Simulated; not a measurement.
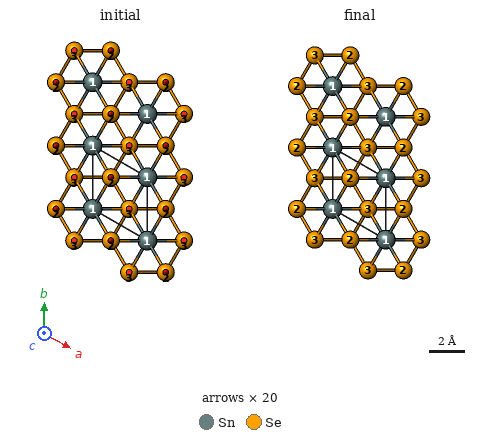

The structure of solid SnSe2 (set up in P-3m1) before (left) and after (right) a relaxation, at one scale. The red arrows give the displacements (the part carried along by the change of the cell is left out), 20 times their true length.

The picture is a ball-and-stick view of the cell of the calculation, repeated 1 × 2 × 1 with one cell outlined, seen along the c axis.

The calculation used DFT PBEsol, scalar-relativistic, plane waves, PAW; settings changed.

Input file:
```yaml
crystal:
  lattice:
    - [3.7214598265, 0.0, 0.0]
    - [-1.8607299132, 3.2228787489, 0.0]
    - [0.0, 0.0, 5.2777981423]
  atoms:
    - { symbol: Sn, position: [0.0, 0.0, 0.0] }
    - { symbol: Se, position: [0.3333333333, 0.6666666667, 0.3010048448] }
    - { symbol: Se, position: [0.6666666667, 0.3333333333, 0.6989951552] }
basis:
  ecutwfc: 420
kpoints:
  mp_grid: { grid: [15, 15, 10] }
hamiltonian:
  xc: pbesol
scf:
  occupations: { method: fermi_dirac, width: 0.15 }
output:
  forces: true
  eigenvalues: true
  stress: true
relax:
  adjacent_minimum: "off"
  f_tol: 0.001
  max_steps: 60
  cell: { stress_tol: 0.02, p_target: 22.0 }
```

Run as
```bash
dft run input.yaml --threads 1 --pin off --max-ram 3072MiB --backend cpu --events-out ev --progress --plain --runs-dir out
```

**Summarise the run.**

The run was cut off at its time limit before it had confirmed the relaxation, so the last structure need not be the relaxed one. The largest moves relative to the cell, 0.043 Å, are those of Se2 and Se3. Se3 goes along −c. Sn stays in place. Cell: a = b 3.721 → 3.609 Å (−3.0 %), c 5.278 → 5.149 Å (−2.4 %). Volume −8.3 %. Near-neighbour distances that change, for instance: Se2–Se3 3.005 → 2.863 Å, Sn1–Se2 2.672 → 2.622 Å. The space group stays P-3m1 (No. 164). After 6 accepted moves (7 points after the start) the energy has risen by 0.526 eV per cell of the calculation. With the target pressure of 22 GPa, the enthalpy E + pV changes by −0.193 eV per cell of the calculation. Largest force component: 0.00075 eV/Å at the start, 0.0019 eV/Å at the end. Pressure: 11.00 GPa at the start and 22.01 GPa at the end. At 1 point the geometry stayed and the basis and grid were re-selected for the new cell (energy shift of 1.7 meV per cell of the calculation at most each time). Cost: 3 min on 1 thread of Intel(R) Xeon(R) Platinum 8259CL CPU @ 2.50GHz (Skylake/Cascade Lake) (shared host), peak memory 0.67 GiB.
